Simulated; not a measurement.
System: Ti₂O, space group P-3m1 (No. 164).

Structure:
```cif
data_structure
_symmetry_space_group_name_H-M 'P 1'
_symmetry_Int_Tables_number 1
_cell_length_a 2.9530
_cell_length_b 2.9530
_cell_length_c 4.7241
_cell_angle_alpha 90.000
_cell_angle_beta 90.000
_cell_angle_gamma 120.000
_cell_volume 35.68
loop_
_atom_site_label
_atom_site_type_symbol
_atom_site_fract_x
_atom_site_fract_y
_atom_site_fract_z
_atom_site_occupancy
Ti1 Ti 0.66667 0.33333 0.26270 1
Ti2 Ti 0.33333 0.66667 0.73730 1
O1 O 0.00000 0.00000 0.00000 1
```

One of the inputs:
```
crystal:
  lattice:
    - [2.9145172948, 0.0, 0.0]
    - [-1.4572586474, 2.5240460171, 0.0]
    - [0.0, 0.0, 4.6673822968]
  atoms:
    - { symbol: Ti, position: [0.6666666667, 0.3333333333, 0.2633225975] }
    - { symbol: Ti, position: [0.3333333333, 0.6666666667, 0.7366774025] }
    - { symbol: O, position: [0.0, 0.0, 0.0] }
basis:
  ecutwfc: 420
kpoints:
  mp_grid: { grid: [18, 18, 10] }
hamiltonian:
  xc: pbesol
scf:
  occupations: { method: gaussian, width: 0.1 }
output:
  forces: true
  stress: true
  eigenvalues: true
relax:
  adjacent_minimum: "off"
  f_tol: 0.008
  max_steps: 50
  cell: { stress_tol: 0.08, p_target: 8.0 }
```

Run as:
```bash
dft run input.yaml --threads 1 --pin off --max-ram 1331MiB --backend cpu --events-out ev --progress --plain --runs-dir out
```

Calculation: volume, enthalpy and cell of a crystal along a series of hydrostatic pressures at zero temperature, keeping its symmetry; changes are against the given cell; the k mesh follows the cell and the gap; plane waves with PAW datasets, Γ-centred k mesh. Level: PBEsol, no spin polarisation.

wave cutoff 420 eV; occupations Gaussian; k mesh at zero pressure 18×18×10; smearing width at zero pressure 0.1 eV.

The change of b equals the change of a.

Predict the volume change and change of a against applied pressure. The applied pressure takes the values −3, 0, 3, 8, 15, 30, 60 GPa.

The volume change falls from 1.60 % at applied pressure −3 GPa to −18.16 % at 60 GPa. The change of a falls from 0.57 % at applied pressure −3 GPa to −6.97 % at 60 GPa. The solid is metallic at every point.

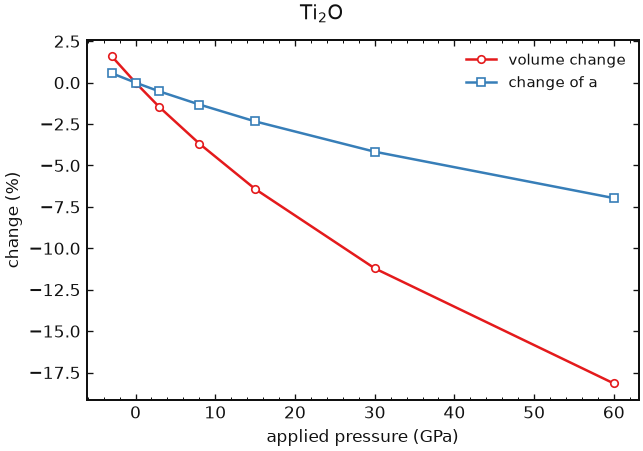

Caveats: no spin polarisation, a magnetic state may lie lower.

Cost: 7 timed runs behind this (inputs of 3 atoms) took 59 s to 1.9 min of wall time each (median 73 s), on one thread of Arm Neoverse V2 (where recorded). Of these: PBEsol cell relaxation, 80 s. Some hosts were shared, so the times are rough. The program was a development build.
